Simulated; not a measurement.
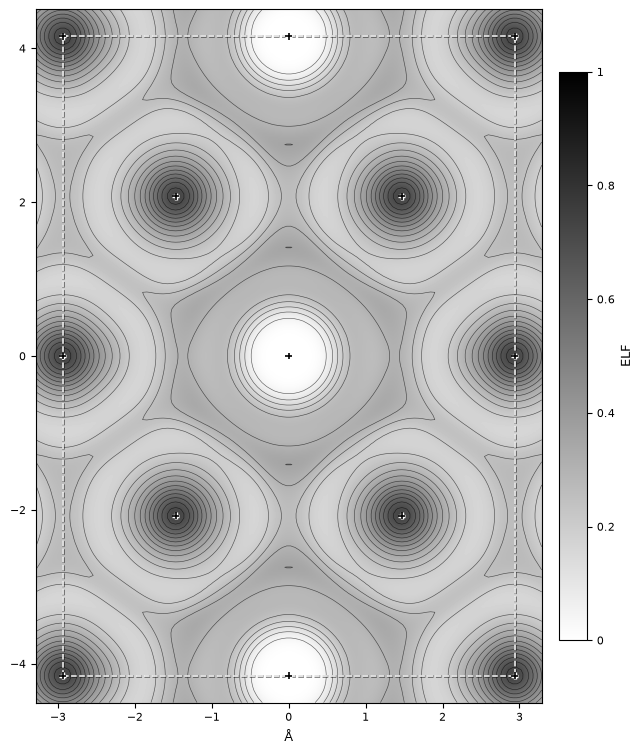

The electron localisation function on a plane through atoms (crosses mark nuclei in the plane).

The calculation used DFT PBE, scalar-relativistic, plane waves, PAW.

Candidates:
A. SiMo$_{3}$, a = 4.96 Å, b = 4.96 Å, c = 4.96 Å, α = 90.00°, β = 90.00°, γ = 90.00°. Space group Pm-3n; changed on purpose from its base cell (volume × 1.03); computed pressure about −7 GPa in this cell; computed without spin polarisation.
B. YN, a = 4.91 Å, b = 4.91 Å, c = 4.91 Å, α = 90.00°, β = 90.00°, γ = 90.00°. Space group Fm-3m.
C. Ni$_{3}$Sn, a = 5.88 Å, b = 5.88 Å, c = 5.88 Å, α = 90.00°, β = 90.00°, γ = 90.00°. Space group Fm-3m; changed on purpose from its base cell (volume × 0.97); computed pressure about 5 GPa in this cell; computed without spin polarisation.

> Which system is this?

Candidate C: Ni$_{3}$Sn on the (011) plane of the conventional cell, which holds Ni and Sn. Ni–Sn (2.55 Å): the ELF is about 0.30 at the midpoint. Ni–Ni (2.55 Å): the ELF is about 0.25 at the midpoint; no shared electron pair shows on this line.

Cost: 3 timed runs behind this (PBE single point; inputs of 2 to 8 atoms) took 4.6 to 8.6 s of wall time each, on 1 to 2 threads of Intel Xeon 6975P-C (Granite Rapids), where recorded. Some hosts were shared, so the times are rough. The program was a development build.
